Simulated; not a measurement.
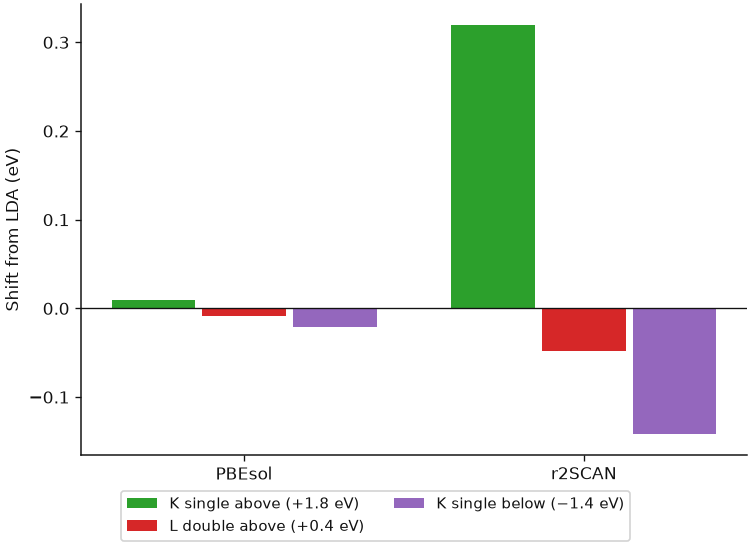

Levels near the Fermi level of fluorite-type AuAl2, space group Fm-3m (No. 225), 3 atoms in the primitive cell (cubic a = 6.000 Å), a metal, by three methods on one cell, as shifts from LDA. Each level is counted from the Fermi level of its run and named by k point, degeneracy (spin aside) and side; the legend gives its LDA energy.

Q: Which method departs most from LDA, and how?

A: r2SCAN: it moves K single above by +0.32 eV, L double above by −0.05 eV and K single below by −0.14 eV. At these levels the other method stays within 0.02 eV of LDA.

| method | K single above (eV) | L double above (eV) | K single below (eV) |
| --- | --- | --- | --- |
| LDA | 1.83 | 0.36 | −1.35 |
| PBEsol | 1.84 | 0.35 | −1.37 |
| r2SCAN | 2.15 | 0.31 | −1.49 |

Settings. LDA: all-electron LAPW, 8×8×8 k mesh, Fermi-Dirac smearing of 0.05 eV. PBEsol: all-electron LAPW, 8×8×8 k mesh, Fermi-Dirac smearing of 0.05 eV. r2SCAN: all-electron LAPW, 8×8×8 k mesh, Fermi-Dirac smearing of 0.05 eV. No run carries moments or holds spin-orbit coupling.

Spin-orbit coupling is left out, which matters for Au. The Fermi levels are those of this mesh and smearing.

Wall time of the runs with 3 atoms in the input: PBEsol single point, 17 s; r2SCAN single point, 19 s; LDA single point, 19 s. They ran on 2 threads of AMD EPYC 7571. This isn't a like-for-like benchmark. The hosts were shared, so the times are rough. The program was a development build.
